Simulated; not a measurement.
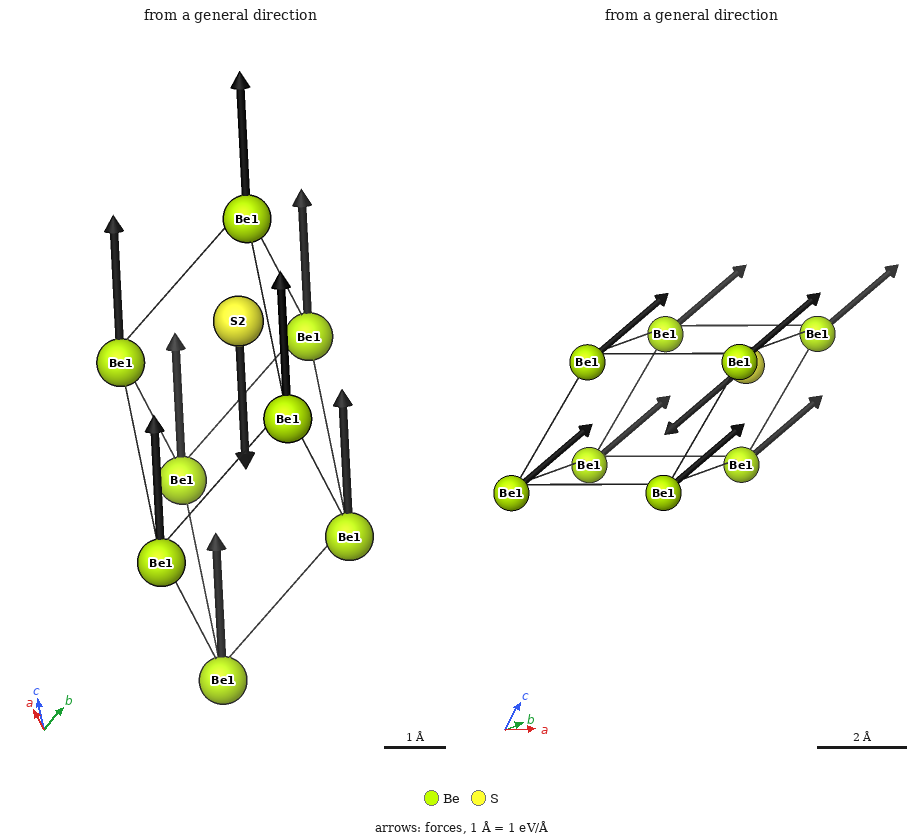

The crystal in a spheres-only representation, seen from two general directions. Atoms at the boundary of the simulation cell (the box) are drawn once for each face, edge or corner they touch. The arrows are the computed forces on the atoms.

System: BeS. Theory: DFT r2SCAN, scalar-relativistic, plane waves, PAW. Numerical settings: a 500 eV plane-wave basis, the zone sampled with 8×8×8 points, Gaussian smearing of 0.05 eV, no spin polarisation.

Q: Are the atoms in equilibrium?

A: No. The atoms still feel forces of up to about 2.1 eV/Å, far above a usual threshold of 0.01 to 0.03 eV/Å.

Q: Which atom feels the largest force?

A: Be1 and S2, about 2.1 eV/Å.

The cell started as a structure as deposited in the Crystallography Open Database. The cell was then strained or its atoms displaced on purpose. The program was used for an electronic-structure calculation on it.

Timing: the r2SCAN single point behind this (2 atoms in its input) took 9.3 s (wall time) on one thread (processor not recorded). The program was a development build.
